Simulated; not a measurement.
```
Ta N
1.0
     4.42265    0.00000    0.00000
     0.00000    4.42265    0.00000
     0.00000    0.00000    4.42265
Ta N
4 4
Direct
  0.50000 0.00000 0.00000
  0.00000 0.50000 0.00000
  0.00000 0.00000 0.50000
  0.50000 0.50000 0.50000
  0.00000 0.00000 0.00000
  0.50000 0.50000 0.00000
  0.50000 0.00000 0.50000
  0.00000 0.50000 0.50000
```

Space group Fm-3m; a cell that goes back to a database of computed crystals (as listed there, or changed since), not necessarily the ambient phase.

Theory: Kohn-Sham DFT of a periodic cell, PBE, built-in PAW.

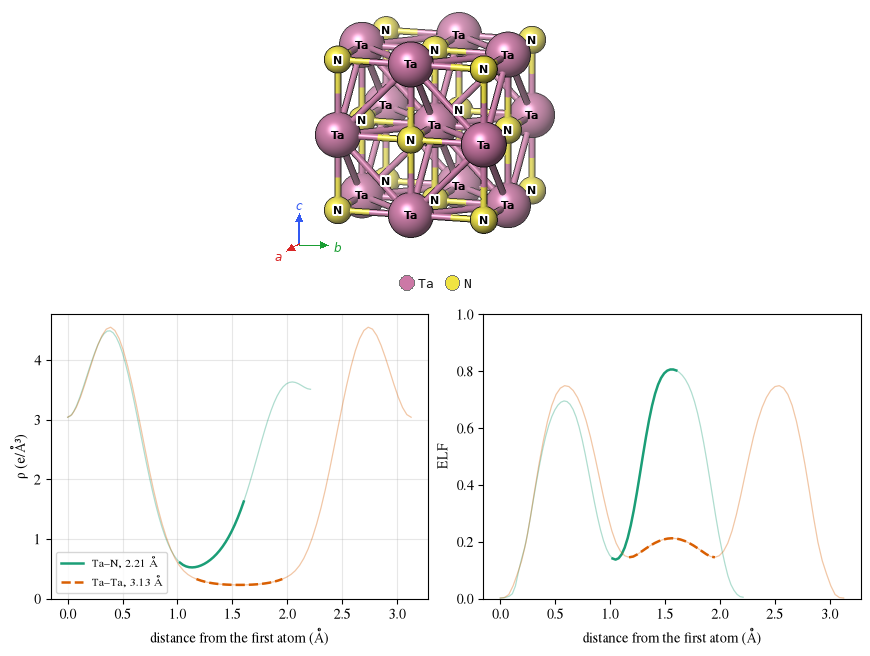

TaN. Valence pseudo-density and ELF along straight lines between neighbouring atoms. Thin, pale parts lie inside the atomic spheres. The structure is drawn too.

Core electrons are frozen (PAW), and the valence fields are smoothed inside the atomic spheres.

Q: Compare the contacts.

A: Ta–N (2.21 Å): ρ at the midpoint is about 0.53 e/Å³; the ELF peaks at about 0.80 in the valence shell of N, 0.6 Å from its nucleus, and is about 0.15 at the midpoint (no localised pair shows between them).
Ta–Ta (3.13 Å): ρ is about 0.23 e/Å³ halfway; the ELF is about 0.20 at the midpoint (no localised pair shows between them).

The PBE band structure behind this (2 atoms in its input) needed 0.95 s of wall time on 2 threads of Arm Neoverse V2, with a peak memory of 0.29 GiB. Launch command: `dft run input.yaml --threads 2 --pin off --max-ram 5632MiB --backend cpu --events-out ev --progress --plain --runs-dir out`. The host was shared with other jobs. The program was a development build.
